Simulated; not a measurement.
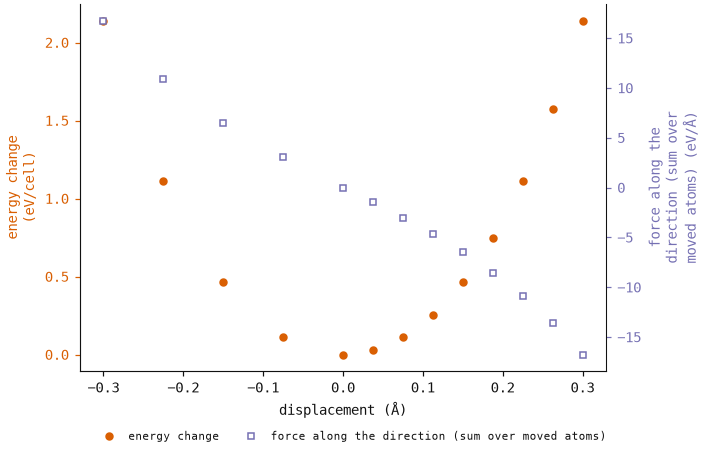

The figure shows the energy change and force along the direction (sum over moved atoms) against displacement for PbF₄, space group I4/mmm (No. 139).

The given structure:
```yaml
crystal:
  lattice:
    - [-2.12350, 2.12350, 4.01500]
    - [2.12350, -2.12350, 4.01500]
    - [2.12350, 2.12350, -4.01500]
  atoms:
    - { symbol: Pb, position: [0.00000, 0.00000, 0.00000] }
    - { symbol: F, position: [0.24500, 0.24500, 0.00000] }
    - { symbol: F, position: [0.75500, 0.75500, 0.00000] }
    - { symbol: F, position: [0.50000, 0.00000, 0.50000] }
    - { symbol: F, position: [0.00000, 0.50000, 0.50000] }
```

Method: all atoms of one element of a crystal moved along a line, all else fixed, by plane-wave density functional theory with PAW datasets, free energies less that of the undisturbed cell; scalar-relativistic. Level: PBEsol, no spin polarisation.

- wave cutoff: 420 eV
- k mesh: 10×10×10
- occupations: Gaussian
- smearing width: 0.05 eV
- k shift: (0, 0, 0) (mesh steps)
- start: as given
- moved element: Pb
- direction: (0, 0, 1) (Cartesian unit vector)

The points at displacement −0.225, −0.075, 0.15 and 0.3 follow from computed ones by symmetry.

Tabulate the plotted points.

| displacement (Å) | energy change (eV/cell) | force along the direction (sum over moved atoms) (eV/Å) |
| --- | --- | --- |
| −0.3000 | 2.14 | 16.8 |
| −0.2250 | 1.11 | 10.9 |
| −0.1500 | 0.47 | 6.5 |
| −0.0750 | 0.11 | 3.0 |
| 0.0000 | 0.00 | 0.0 |
| 0.0375 | 0.03 | −1.5 |
| 0.0750 | 0.11 | −3.0 |
| 0.1125 | 0.26 | −4.7 |
| 0.1500 | 0.47 | −6.5 |
| 0.1875 | 0.75 | −8.6 |
| 0.2250 | 1.11 | −10.9 |
| 0.2625 | 1.57 | −13.6 |
| 0.3000 | 2.14 | −16.8 |

Limits of the calculation: reference crystal is not relaxed.

Cost: 9 of the runs behind this (PBEsol single point; inputs of 5 atoms) needed 5.4 to 14 s of wall time each (median 10 s), on one thread of Intel Xeon 6975P-C (Granite Rapids). Launch command: `dft run input.yaml --threads 1 --pin off --max-ram 2560MiB --backend cpu --events-out ev --progress --plain --runs-dir out`. The hosts were shared, so the times are rough. The program was a development build.
